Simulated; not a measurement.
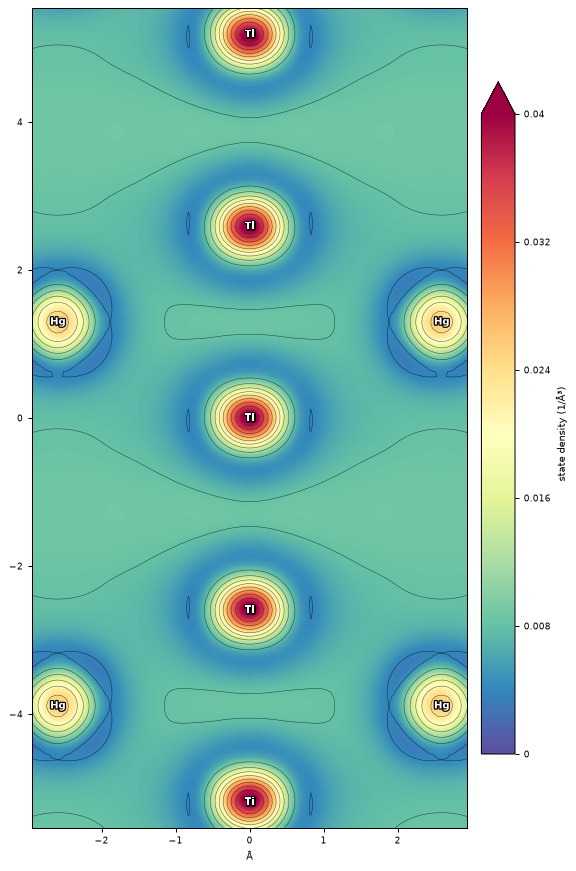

*Ti₃Hg. Density of the Kohn–Sham states from −3.9 to −2.6 eV about the Fermi level (the lower third of the occupied valence band), scaled to one electron a cell: a map on the (100) plane of the conventional cell.*

Space group Pm-3n; the calculation finds a residual pressure of about −5 GPa at this fixed cell. Spin-orbit coupling, left out here, splits and shifts the levels of such heavy elements, by tenths of an eV up to several eV.

Level of theory: DFT PBEsol, scalar-relativistic, plane waves, PAW.

In a PAW calculation such maps are meaningful between the atoms, not at the nuclei.

```
Ti Hg
1.0
     5.18700    0.00000    0.00000
     0.00000    5.18700    0.00000
     0.00000    0.00000    5.18700
Ti Hg
6 2
Cartesian
  1.2968 0.0000 2.5935
  2.5935 3.8902 0.0000
  3.8902 0.0000 2.5935
  2.5935 1.2968 0.0000
  0.0000 2.5935 3.8902
  0.0000 2.5935 1.2968
  0.0000 0.0000 0.0000
  2.5935 2.5935 2.5935
```

**Describe these states.**

Projected on a minimal set of atomic orbitals (Löwdin), they are Ti 4s (60 %) and Ti 3d (35 %). In space (atomic cells sized by Bader volumes) the density divides as Ti about 65 % and Hg about 35 %. The two measures disagree here: the projection uses a minimal set of atomic orbitals, while the spatial cells share out diffuse density by volume.

Run time: 31 s on 2 threads of Arm Neoverse N1, with other jobs on the host, peak memory 0.58 GiB.
